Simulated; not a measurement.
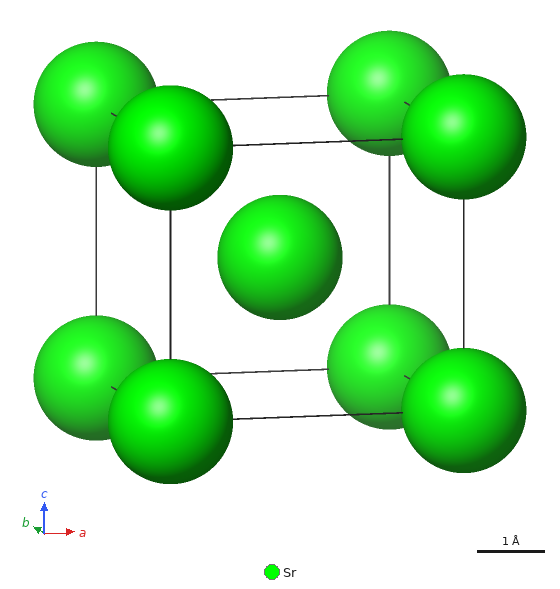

Reference structure: a symmetric starting cell of Sr (made from another compound by putting Sr in place of Mg). The picture is a spheres-only view of the conventional cell (2 times the calculation's cell), seen slightly off an axis. Lengths and directions refer to the drawn axes.

Theory: DFT PBEsol, scalar-relativistic, plane waves, PAW. Set-up: plane-wave cutoff 420 eV; k-point mesh 14 × 14 × 14; occupations gaussian; smearing width 0.1 eV; no spin polarisation.

The variant: All lengths are scaled by −3.6 % (volume −10.4 %), the atoms keeping their fractional coordinates. No relaxation follows. The starting cell wasn't computed here and needn't be at equilibrium, so the pressure needn't be due to the change alone.

### What is the effect?

The pressure is 6.2 GPa (not all of it need come from the change, since the unchanged cell can be under pressure at this level too). The principal stresses (compression positive) are 7.0 GPa along c and 5.7 GPa across it. All forces vanish by symmetry. Near-neighbour distances before and after: Sr–Sr 4.131 → 3.983 Å, Sr–Sr 3.803 → 3.667 Å. The space group stays I4/mmm (No. 139).

The changed structure in the same view:

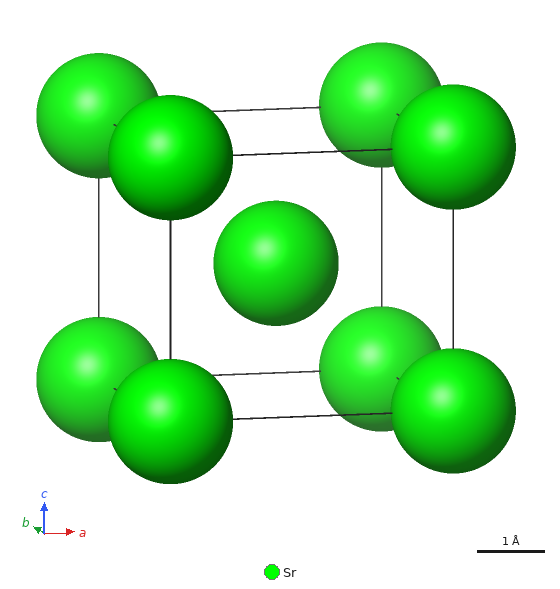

Time and hardware: the PBEsol single point behind this took 9.6 s of wall time on one thread (processor not recorded). The command was `dft run input.yaml --threads 1 --pin off --max-ram 1331MiB --backend cpu --events-out ev --progress --plain --runs-dir out`. The program was a development build.
